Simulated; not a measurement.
**Geometry relaxation of Ru (part 2 of 2)**

Ru (Fd-3m, 2 atoms in the cell); DFT r2SCAN, scalar-relativistic, plane waves, PAW, no spin polarisation; cutoff 500 eV, 6×6×6 k-mesh, Gaussian smearing of 0.1 eV. The structure was made by swapping elements on the sites of another compound; it need not be a known phase. It belongs to a series of runs on one base structure; here: Ge -> Ru on all its sites, cell and atoms relaxed.

Geometry of the input (Å; fractional positions):
```
0.0000  3.2376  3.2376
3.2376  0.0000  3.2376
3.2376  3.2376  0.0000
Ru 0.5000  0.5000  0.5000
Ru 0.7500  0.7500  0.7500
```

**What the program printed, continued**
```
relax step   5: F+E_penalty+E_count = -11779.08255516 eV  Δ(F+E_penalty+E_count) = -7.141e-2 eV  max|allowed force component| = 1.342e-16 eV/Å  Δτ_max = 0.0000 Å  P = +0.373 GPa  Ω = 39.601 Å³  energy of the carried Pulay correction = +1.066e-2 eV  (9 SCF iters, dr2 threshold 2.00e-7 eV, accepted)
Basis set: ecut = 500 eV, 965 PW (Γ), exchange–correlation on 120×120×120 points (64 copies of the dense FFT grid, shifted against one another)
Initial wavefunctions: pseudopotential atomic-orbital guess (no wavefunctions were taken with the density)
iter 1 solved again at ethr=3.56e-7 eV; its pass at ethr=3.10e-3 eV (dr2=1.14e-4 eV) is discarded
SCF iter   1: F=—  HF=-11779.078693 eV  |F-HF|=—  |Δ(HF+E_count)|=         —  Δρ=7.49e-4  dr2=2.59e-5  dr2_τ=3.98e-4  ethr=3.56e-7  ⟨swp⟩=3.0  Hψ=2187  notcnv=0
preconditioner: auto → none  [insulator: Δε(μ)=0.206 eV  Ē_g=5.466 eV  σ=0.100 eV  W_gap=0.67  n_scr=14 (ndim 8)  ℏωp=23.6 eV  f_vac=0.000  D(μ)=2.21/eV (n_scr^D=14)  ε∞_Penn≈19.6]
SCF iter   2: F=—  HF=-11779.078718 eV  |F-HF|=—  |Δ(HF+E_count)|=   2.51e-5  Δρ=3.63e-4  dr2=5.72e-6  dr2_τ=5.69e-6  ethr=8.08e-8  ⟨swp⟩=2.0  Hψ=578  notcnv=0
SCF iter   3: F=—  HF=-11779.078725 eV  |F-HF|=—  |Δ(HF+E_count)|=   7.25e-6  Δρ=6.37e-5  dr2=1.30e-6  dr2_τ=2.04e-7  ethr=1.79e-8  ⟨swp⟩=2.0  Hψ=450  notcnv=0
SCF iter   4: F=—  HF=-11779.078726 eV  |F-HF|=—  |Δ(HF+E_count)|=   2.85e-7  Δρ=1.45e-5  dr2=1.11e-8  dr2_τ=1.67e-8  ethr=4.08e-9  ⟨swp⟩=2.0  Hψ=450  notcnv=0
SCF iter   5: F=-11779.078726 eV  HF=-11779.078726 eV  |F-HF|=1.44e-10  |Δ(HF+E_count)|=   3.38e-8  Δρ=2.20e-6  dr2=5.47e-10  dr2_τ=3.70e-10  ethr=6.25e-12  ⟨swp⟩=5.2  Hψ=1254  notcnv=0
SCF 6 converged in 5 iterations: F = -11779.078726 eV  dr2 = 5.47e-10
relax step   6: F+E_penalty+E_count = -11779.07872578 eV  Δ(F+E_penalty+E_count) = +3.829e-3 eV  max|allowed force component| = 1.156e-16 eV/Å  Δτ_max = 0.0000 Å  P = +0.324 GPa  Ω = 39.601 Å³  stress off target by 3.24e-1 GPa  SCF on the basis re-selected at this cell (its energy is not comparable with the rows above)  (5 SCF iters)
```

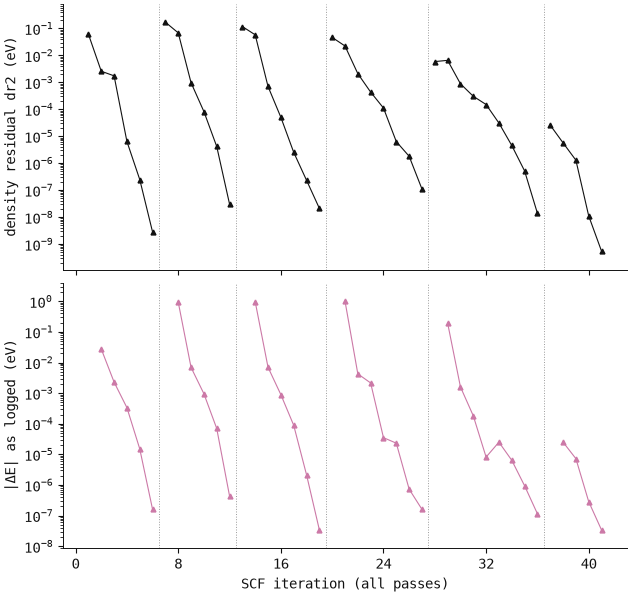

**Figure 1.** Convergence of the self-consistent field: density residual dr2 and size of the energy change against the SCF iteration. The dotted lines part the SCF passes of the relaxation: geometry steps, rejected trials and re-solves on a re-selected basis. The 6 passes take 5 to 9 iterations each, 41 in all.

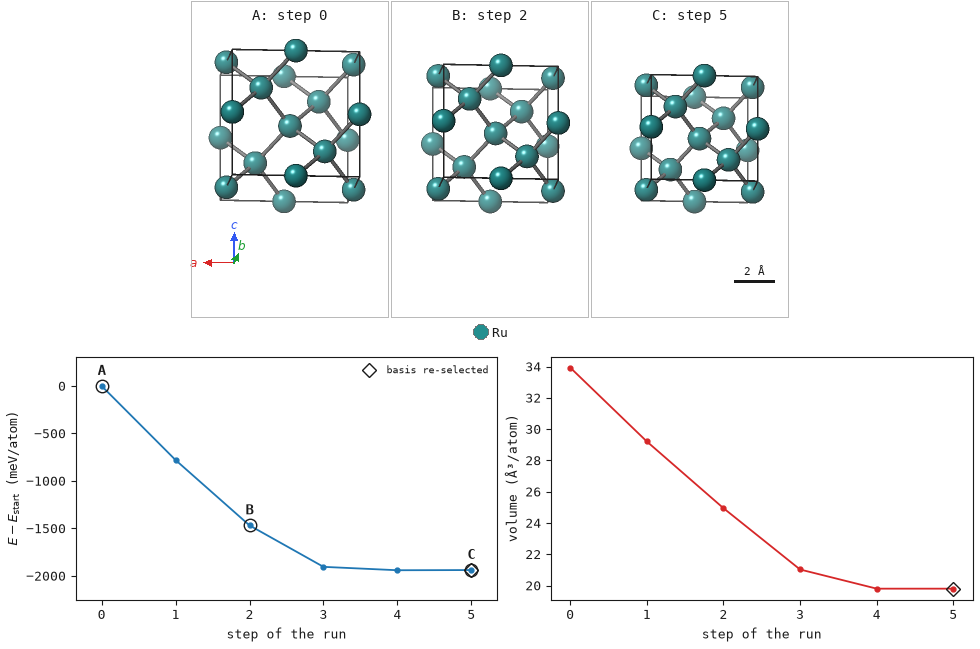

**Figure 2.** Frames of the relaxation (ball-and-stick view of the cell 4 times as large as that of the calculation, set on its symmetry axes, seen at an oblique angle) above the curves, on which the letters mark them (the first geometry is step 0 here and step 1 in the log).

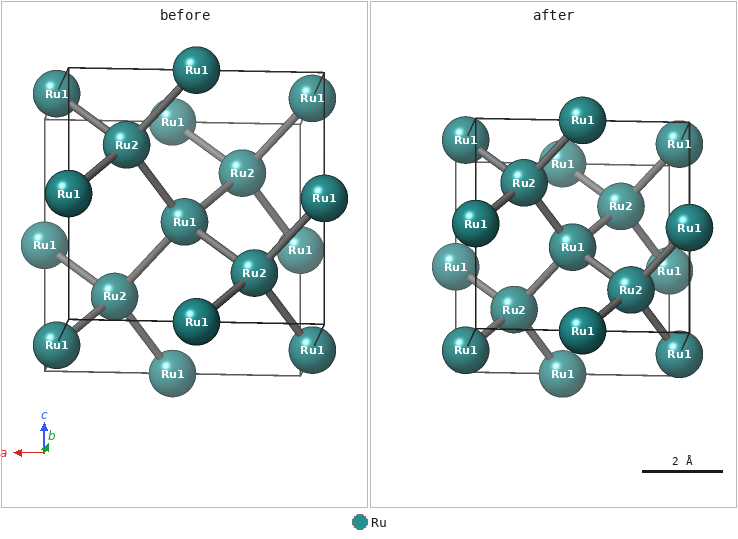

**Figure 3.** Before (left) and after (right) the relaxation, at one scale (ball-and-stick view of the cell 4 times as large as that of the calculation, set on its symmetry axes, seen at an oblique angle). After 4 geometry steps the energy has fallen by 1940 meV per atom. All forces vanish by symmetry, so only the cell relaxes. Pressure: −25.52 GPa at the start and 0.32 GPa at the end. The atoms keep their places relative to the cell (all moves are under 0.005 Å). The drawn cell changes as follows: a = b = c 6.475 → 5.411 Å (−16.4 %); the volume changes by −41.7 %. Distances before and after: Ru1–Ru2 2.804 → 2.343 Å. The space group stays Fd-3m (No. 227). A last SCF at the same geometry on a re-selected plane-wave basis shifts the energy by +1.9 meV per atom. (Atoms are counted from 1 in the order of the input.)

```
basis re-selected at this cell: Δ(F+E_penalty+E_count) = +3.829e-3 eV, ΔP = -0.049 GPa vs the last step (what re-selecting the basis moved, of the pressure what is left beyond the Pulay correction that the steps carried, after the strain that the cell walked since its last selection, with what the two solves' SCF thresholds leave and, on support functions, any second-order correction that the steps lacked; it is no measure of the basis error at this ecutwfc). The dense FFT grid was sized anew with the basis: this SCF ran on 30×30×30 points, the steps before it on 36×36×36, so part of this shift can come from that change (see relax.cell in the input reference). This SCF's stress stands 3.24e-1 GPa from its target on what of the cell is left free (relax.cell.stress_tol is 5.00e-1 GPa) and its largest allowed force component is 1.16e-16 eV/Å (relax.f_tol is 5.00e-2 eV/Å): within both
SCF converged after 5 iterations
Free energy (F): -11779.078726 eV
Harris-Foulkes:  -11779.078726 eV  (|F-HF|=1.44e-10)
Internal energy: -11779.067655 eV  (E = F + TS)
E sigma→0 (E₀):  -11779.073190 eV
Entropy (-TS):   -0.011071 eV (-5.535 meV/atom)
Fermi energy:    14.556932 eV
--- Per-component energies (eV) ---
  E_band       = -408.560391
  E_kinetic    = 1030.576272
  E_local      = -3830.467033  (includes V_loc(G=0)·N_el)
  E_nonlocal   = 690.437694
  E_hartree    = 1327.089116
  E_xc         = -365.888389
  E_vxc        = -529.856291  (∫ρ·V_xc dr)
  E_paw        = -6960.186002  (= ΣΔE_a)
  E_vpaw       = -460.844466  (= ΣTr[D̂ρ^β])
  E_aug_tail   = 0.000169  (compensation charges beyond the density's cutoff)
  E_vtau       = 37.415824  (kinetic-family band-sum trace: ∫τ·v_τ [+ j·A + Jᵃ·Aᵃ] dr)
  E_ewald      = -3670.007571
  E_core_change = -0.621911  (= ΣΔE_core)
  E_smearing   = -0.011071  (= −TS)
  E_closure    = 0.000000  (closes the sum)
  Σ components = -11779.078726   (vs F -11779.078726, Δ=0.00e0)
--- Forces (eV/Å), atoms counted from 1 ---
  atom   1  Ru    -0.00000000     0.00000000     0.00000000
  atom   2  Ru     0.00000000    -0.00000000    -0.00000000
  max |Σ_I F_I| component: 4.63e-17 eV/Å
--- Stress (GPa, compression-positive) ---
        0.324096      -0.000000      -0.000000
       -0.000000       0.324096       0.000000
       -0.000000       0.000000       0.324096
  P = ⅓ Tr σ = 0.3241 GPa (3.241 kbar)
--- Band table (eV; the first three rows and the last of 16) ---
  k-point 0: bands = ["-60.5607", "-59.9669", "-30.0337", "-30.0337", "-30.0337", "-29.0317", "-29.0317", "-29.0317", "8.8300", "10.4556", "10.4556", "11.1128", "11.1128", "11.1128", "14.1229", "14.1229", "14.1229", "16.5460", "16.5460", "27.9496"]
  k-point 1: bands = ["-60.5321", "-59.9969", "-30.0635", "-30.0635", "-30.0279", "-29.0381", "-29.0002", "-29.0002", "9.3421", "10.2929", "10.2929", "11.1231", "11.4281", "11.4281", "13.7221", "14.0647", "14.0647", "16.5246", "16.5246", "24.7847"]
  k-point 2: bands = ["-60.4622", "-60.0697", "-30.1182", "-30.1182", "-30.0174", "-29.0492", "-28.9420", "-28.9420", "10.3315", "10.3719", "10.3719", "11.3180", "11.4011", "11.4011", "13.3480", "14.3552", "14.3552", "16.3493", "16.3493", "20.4982"]
  k-point 15: bands = ["-60.2676", "-60.2676", "-30.2570", "-30.2570", "-29.5336", "-29.5336", "-28.7991", "-28.7991", "9.7636", "9.7636", "11.3839", "11.3839", "12.7383", "12.7383", "13.1347", "13.1347", "16.7626", "16.7626", "18.2971", "18.2971"]
--- Relaxed structure (5 steps of the walk, 5 accepted, 1 SCFs on fresh bases) ---
  F+E_penalty+E_count = -11779.07872578 eV   max|allowed force component| = 1.156e-16 eV/Å   (the final SCF, on the basis selected at the relaxed cell)
  cell:  # Å, volume = 39.6010 Å³
    - [7.515674252683048e-34, 2.705362731688309, 2.705362731688309]
    - [2.705362731688309, -6.1144469436367576e-34, 2.705362731688309]
    - [2.705362731688309, 2.705362731688309, -6.241830740297098e-34]
  atoms:
    - { symbol: Ru, position: [0.5, 0.5, 0.5] }
    - { symbol: Ru, position: [0.7499999999999999, 0.7499999999999999, 0.7499999999999999] }
```

**Trajectory as extended XYZ (Å, eV, eV/Å), 6 frames, from step=1 to step=6**
```
2
Lattice="0.0000 3.2376 3.2376 3.2376 0.0000 3.2376 3.2376 3.2376 0.0000" Properties=species:S:1:pos:R:3:forces:R:3 step=1 energy=-11775.20186 pressure_GPa=-25.52
Ru    3.2376    3.2376    3.2376    0.0000   0.0000   0.0000
Ru    4.8564    4.8564    4.8564    0.0000   0.0000   0.0000
2
Lattice="0.0000 3.0798 3.0798 3.0798 0.0000 3.0798 3.0798 3.0798 0.0000" Properties=species:S:1:pos:R:3:forces:R:3 step=2 energy=-11776.76215 pressure_GPa=-26.83
Ru    3.0798    3.0798    3.0798    0.0000   0.0000   0.0000
Ru    4.6197    4.6197    4.6197    0.0000   0.0000   0.0000
2
Lattice="0.0000 2.9220 2.9220 2.9220 0.0000 2.9220 2.9220 2.9220 0.0000" Properties=species:S:1:pos:R:3:forces:R:3 step=3 energy=-11778.13868 pressure_GPa=-23.57
Ru    2.9220    2.9220    2.9220    0.0000   0.0000   0.0000
Ru    4.3829    4.3829    4.3829    0.0000   0.0000   0.0000
2
Lattice="0.0000 2.7601 2.7601 2.7601 0.0000 2.7601 2.7601 2.7601 0.0000" Properties=species:S:1:pos:R:3:forces:R:3 step=4 energy=-11779.01115 pressure_GPa=-9.01
Ru    2.7601    2.7601    2.7601    0.0000   0.0000   0.0000
Ru    4.1401    4.1401    4.1401    0.0000   0.0000   0.0000
2
Lattice="0.0000 2.7054 2.7054 2.7054 0.0000 2.7054 2.7054 2.7054 0.0000" Properties=species:S:1:pos:R:3:forces:R:3 step=5 energy=-11779.08256 pressure_GPa=0.37
Ru    2.7054    2.7054    2.7054    0.0000   0.0000   0.0000
Ru    4.0580    4.0580    4.0580    0.0000   0.0000   0.0000
2
Lattice="0.0000 2.7054 2.7054 2.7054 0.0000 2.7054 2.7054 2.7054 0.0000" Properties=species:S:1:pos:R:3:forces:R:3 step=6 energy=-11779.07873 pressure_GPa=0.32
Ru    2.7054    2.7054    2.7054    0.0000   0.0000   0.0000
Ru    4.0580    4.0580    4.0580    0.0000   0.0000   0.0000
```

Time and hardware: the r2SCAN cell relaxation behind this (2 atoms in its input) took 20 s of wall time on one thread of Arm Neoverse V2, with a peak memory of 0.5 GiB. Launch command: `dft run input.yaml --threads 1 --pin off --max-ram 2560MiB --backend cpu --events-out ev --progress --plain --runs-dir out`. The host was shared, and the program was a development build.
